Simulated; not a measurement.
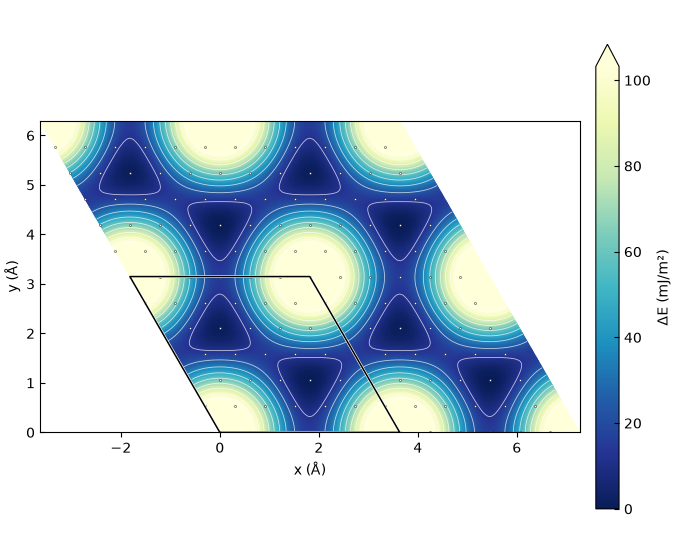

Energy landscape of a bilayer of two ZrBrN sheets (12 atoms in the cell). The upper layer of a bilayer is slid over the lower one; relaxed at each slide: nothing; the origin of the map has Br7 above Br6; the distance between the facing planes is held at 3.23 Å. Places are given modulo a cell vector. The map is drawn in real space over the plane of the slide. The scan uses a 6 × 6 grid; 10 points were computed and 26 follow by symmetry. All energies are given in mJ/m² relative to the lowest grid point. At a held distance the lowest stacking need not be the one that binds best once the distance relaxes. All numbers below come from an electronic-structure code, DFT PBE+D3(BJ), scalar-relativistic, plane waves, PAW. Settings: cutoff 420 eV, k-mesh 9×9×1, gaussian smearing 0.05 eV, no spin polarisation.

In the figure: a smooth colour map with a few white contour lines, dots at the grid points, the outline of one cell of the 2 × 2 shown, one colour for all values above the top of the scale. Between grid points the surface is interpolated. 

Question: Where are the wells?

Answer: The lowest grid point is at (4/6, 2/6) of the cell vectors. There is a further well near (2/6, 4/6) of the cell vectors (1.1 mJ/m² above the lowest at that grid point). The highest grid point, (0/6, 0/6) of the cell vectors, lies 154 mJ/m² above the lowest. On the interpolated surface the easiest way out of the lowest well to the well at (2/6, 4/6) of the cell vectors passes a barrier of about 15 mJ/m². Facing atoms of the upper layer at the lowest point: Br above N of a deeper plane, the Zr behind them above Zr; at the highest: Br above Br, the Zr behind them above N.

The input of one point:

```yaml
crystal:
  lattice:
    - [3.6348219556, 0.0, 0.0]
    - [-1.8174109778, 3.1478481518, 0.0]
    - [0.0, 0.0, 30.6356254739]
  atoms:
    - { symbol: Br, position: [0.0, 0.0, 0.1468878122] }
    - { symbol: Zr, position: [0.6666666667, 0.3333333333, 0.2116649165] }
    - { symbol: "N", position: [0.3333333333, 0.6666666667, 0.2257866154] }
    - { symbol: "N", position: [0.6666666667, 0.3333333333, 0.2823738186] }
    - { symbol: Zr, position: [0.3333333333, 0.6666666667, 0.2964955175] }
    - { symbol: Br, position: [0.0, 0.0, 0.3612726218] }
    - { symbol: Br, position: [0.6666666667, 0.3333333333, 0.4667054292] }
    - { symbol: Zr, position: [1.3333333333, 0.6666666667, 0.5314825336] }
    - { symbol: "N", position: [1.0, 1.0, 0.5456042325] }
    - { symbol: "N", position: [1.3333333333, 0.6666666667, 0.6021914357] }
    - { symbol: Zr, position: [1.0, 1.0, 0.6163131346] }
    - { symbol: Br, position: [0.6666666667, 0.3333333333, 0.6810902389] }
basis:
  ecutwfc: 420
kpoints:
  mp_grid: { grid: [9, 9, 1] }
hamiltonian:
  xc: pbe
  dispersion: d3bj
scf:
  occupations: { method: gaussian, width: 0.05 }
output:
  forces: true
  eigenvalues: true
efield:
  axis: 3
  dipole_correction: true
  ramp_width: 0.04
```

Each point was launched as `dft run input.yaml --threads 1 --pin off --max-ram 3072MiB --backend cpu --events-out ev --progress --plain --runs-dir out`. The whole map (10 points run) took 22 min on 1 thread of Arm Neoverse N1, on a shared host.
